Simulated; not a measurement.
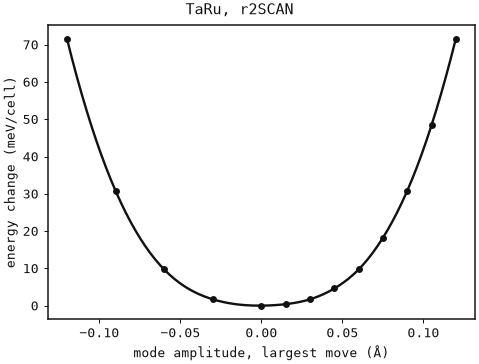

The figure shows the energy change against mode amplitude for TaRu, space group Pm-3m (No. 221).

Structure:
```
CELL_PARAMETERS angstrom
-3.15486 0.00000 -3.15486
0.00000 -3.15486 -3.15486
-3.15486 -3.15486 0.00000
ATOMIC_POSITIONS crystal
Ta 0.25000 0.25000 0.25000
Ta 0.75000 0.75000 0.75000
Ru 0.50000 0.50000 0.50000
Ru 0.00000 0.00000 0.00000
```

Displacement pattern for amplitude 1 (x, y, z for each atom, in the order of the cell):
```json
{"atom": "Ta1", "x": "0.00", "y": "0.00", "z": "0.00"}
{"atom": "Ta2", "x": "0.00", "y": "0.00", "z": "0.00"}
{"atom": "Ru3", "x": "0.58", "y": "0.58", "z": "0.58"}
{"atom": "Ru4", "x": "-0.58", "y": "-0.58", "z": "-0.58"}
```

Calculation: a normal mode of the cell frozen into a crystal at growing amplitude, by plane-wave density functional theory with PAW datasets, free energies less that of the undisturbed cell, pressure positive in compression; scalar-relativistic. Level: r2SCAN, no spin polarisation.

wave cutoff 500 eV; k mesh 16×16×16; occupations Gaussian; smearing width 0.15 eV; k shift (0, 0, 0) (mesh steps); start relaxed.

The points at mode amplitude −0.09, −0.03, 0.06 and 0.12 follow from computed ones by symmetry.

From this curve and the settings, what does the calculation give for the force along the mode and pressure at the same points?

The force along the mode falls from 1.74 eV/Å at mode amplitude −0.120 Å to −1.74 eV/Å at 0.120 Å, and changes sign near 0.000 Å. The pressure goes from 1.730 GPa at mode amplitude −0.120 Å to 1.730 GPa at 0.120 Å, not monotonically, with a low of 0.005 GPa at 0.000 Å.

```tsv
mode amplitude, largest move (Å)	force along the mode (eV/Å)	pressure (GPa)
-0.120	1.74	1.730
-0.090	1.00	0.978
-0.060	0.44	0.443
-0.030	0.13	0.117
0.000	0.00	0.005
0.015	-0.05	0.033
0.030	-0.13	0.117
0.045	-0.26	0.254
0.060	-0.44	0.443
0.075	-0.69	0.684
0.090	-1.00	0.978
0.105	-1.35	1.327
0.120	-1.74	1.730
```

Cost: 9 of the runs behind this (r2SCAN single point; inputs of 4 atoms) took 22 to 66 s of wall time each (median 49 s), on 2 threads of Arm Neoverse V2. Launch command: `dft run input.yaml --threads 2 --pin off --max-ram 5120MiB --backend cpu --events-out ev --progress --plain --runs-dir out`. The hosts were shared, so the times are rough. The program was a development build.
